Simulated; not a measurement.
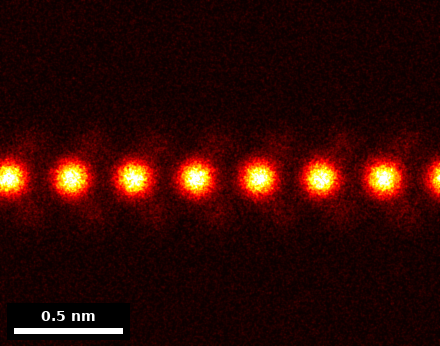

Cross-section of a slab, seen along a direction in its plane, the normal pointing up. The image is simulated as a sum over atoms of Z^1.8, blurred by a 1.20 Å probe (no channelling). The probe carries 15 % of its weight in a tail 2.5 times as wide. Shot noise was added. Model: the end point of a relaxation with the program, DFT PBE+D3(BJ), scalar-relativistic, plane waves, PAW. The model holds S and Ta.

Q: How many atomic planes does the slab have, and what do they hold from top to bottom?

A: 3 planes (atoms within 0.35 Å in height count as one plane):

```
plane  content  depth below the top plane (Å)
    1        S                            0.0
    2       Ta                            1.6
    3        S                            3.1
```

Q: How thick is it, and how does it end on either side?

A: The outermost planes are 3.1 Å apart. The upper face ends in S and the lower in S, so the sequence of planes is the same from both sides.

The model is a slab of composition TaS2.

The PBE+D3(BJ) cell relaxation behind this (3 atoms in its input) needed 1.9 min of wall time on one thread (processor not recorded). Command: `dft run input.yaml --threads 1 --pin off --max-ram 3072MiB --backend cpu --events-out ev --progress --plain --runs-dir out`. The program was a development build.
